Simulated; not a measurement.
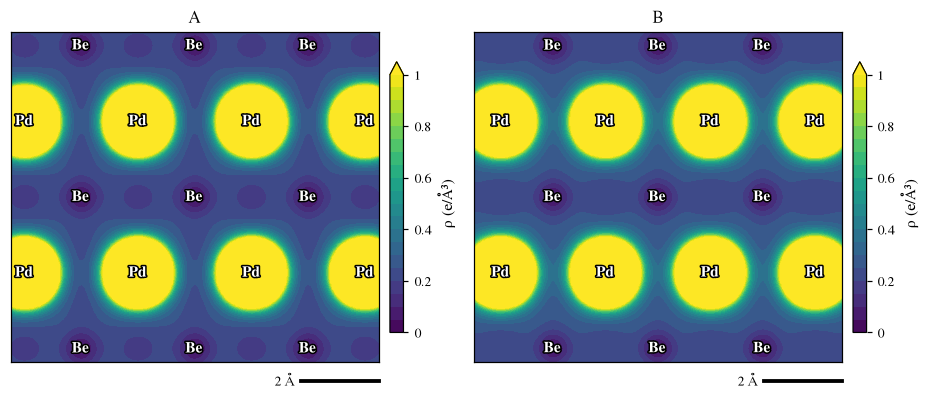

BePd. The valence pseudo-density of two cells that differ in size and shape, on the (011̄) plane of each (indices in the axes of the calculation cell), at one length scale and on one colour scale; one has 10.3 and the other 11.1 Å³ an atom.

Space group P4/mmm.

All numbers below come from DFT r2SCAN, scalar-relativistic, plane waves, PAW.

Which panel shows the smaller cell, and what does the compression change?

Answer. Panel B is the smaller cell, by 7 % in volume. From the larger cell to the smaller, the shortest Be–Pd contact goes from 2.44 to 2.37 Å, and the density at its midpoint from 0.36 to 0.41 e/Å³; the pressure goes from 4.1 to 18 GPa.

Of two timed runs behind this (r2SCAN single point; inputs of 2 atoms), the shorter took 17 s of wall time and the longer 19 s, on one thread of Arm Neoverse V1. The hosts were shared, so the times are rough. The program was a development build.
